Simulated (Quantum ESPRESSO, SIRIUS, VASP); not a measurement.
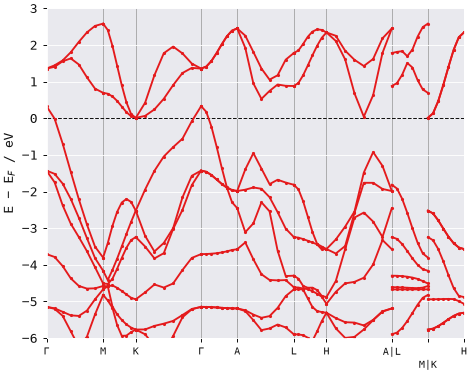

Band structure. Energies are counted from the Fermi level.

Which of these calculations gave it?
A. CdI2-type PtSe2, space group P-3m1, 3 atoms in the cell (a = 3.724 Å, c = 5.062 Å (hexagonal axes)); HSE06
B. SnSe, space group Pnma (No. 62), 8 atoms in the cell (a = 11.42 Å, b = 4.19 Å, c = 4.46 Å, α = 90.00°, β = 90.00°, γ = 90.00°); vdW-DF-C09
C. Mo2N, space group I4_1/amd, 6 atoms in the primitive cell (a = 4.200 Å, c = 8.000 Å (tetragonal axes)); PBE

A. A metal: bands cross the Fermi level along this path. At H the nearest levels lie 3.57 eV below and 2.34 eV above the Fermi level. A hexagonal (primitive) lattice: the path Γ–M–K–Γ–A–L–H–A|L–M|K–H runs through the special points of its Brillouin zone.

Method: HSE06, VASP PAW PBE potentials, release 64 (Pt, Se), no spin polarisation, no spin-orbit coupling, 6×6×4 k mesh, 520 eV cutoff, Gaussian smearing of 0.02 eV (VASP 6.6.1).

The PAW data sets were made with another functional. Spin-orbit coupling is left out, which matters for Pt and Se. The k mesh is thin for exact exchange. The cell was derived from a database entry in an earlier step, so it needn't be the measured one. Bands are joined in order of energy, so crossings between the computed points show as kinks or gaps.

Wall-clock times: vdW-DF-C09 band structure in Quantum ESPRESSO (8 atoms), 23 min on one thread of AMD EPYC 7B13 (Zen 3). Time covers all that its run computed. The hosts were shared with other jobs, which can slow a run.
